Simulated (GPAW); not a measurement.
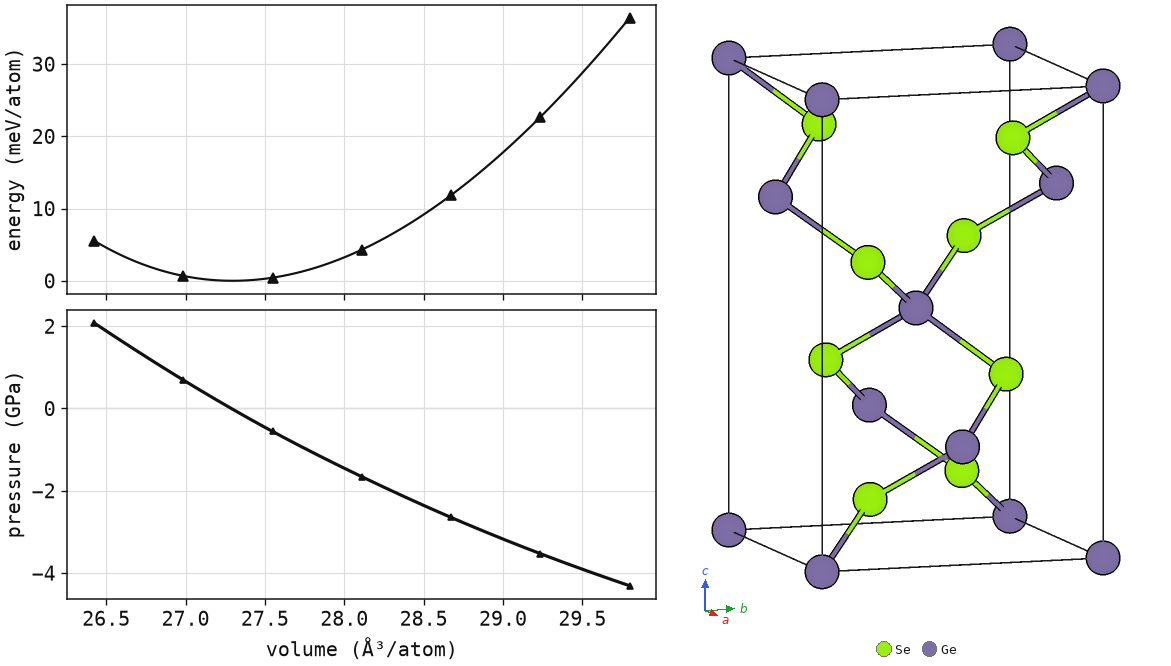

The figure shows the energy and pressure against volume for GeSe₂, space group I-42d (No. 122). The conventional cell is drawn beside the plot.

The given structure:
```
Se Ge
1.0
    -2.96832    2.96832    4.78565
     2.96832   -2.96832    4.78565
     2.96832    2.96832   -4.78565
Se Ge
4 2
Direct
  0.11296 0.12500 0.48796
  0.87500 0.36296 0.98796
  0.37500 0.88704 0.01204
  0.63704 0.62500 0.51204
  0.00000 0.00000 0.00000
  0.75000 0.25000 0.50000
```

Calculation (GPAW 26.7.0): PAW DFT in plane waves, on a grid or in atomic orbitals, no spin polarisation; energies at scaled volumes of the given cell, shape and fractions fixed, counted from the fit's minimum, third-order Birch-Murnaghan fit. Level: LDA.

k mesh 5×5×5; occupations Fermi–Dirac; smearing width 0.05 eV; potentials GPAW PAW data sets (gpaw data 1.2.1); wave cutoff 600 eV; program settings basis pw.

> What equilibrium volume and bulk modulus follow from the curve?

A third-order Birch–Murnaghan fit gives V0 = 27.30 Å³/atom, B0 = 60 GPa and B′ = 4.7.

> How does the pressure vary with volume?

It falls from 2.08 GPa at volume 26.42 Å³/atom to −4.31 GPa at 29.80 Å³/atom, and changes sign near 27.30 Å³/atom.

Limits of the calculation: the atomic fractions, and in a volume scan the shape, are frozen while scaling, which makes layered, chain and framework solids too stiff.

Timing: the LDA equation of state behind this (6 atoms in its input) took 8.9 min (wall time) on one thread of Intel Xeon at 2.7 GHz. The host was shared with other jobs, which can slow a run.
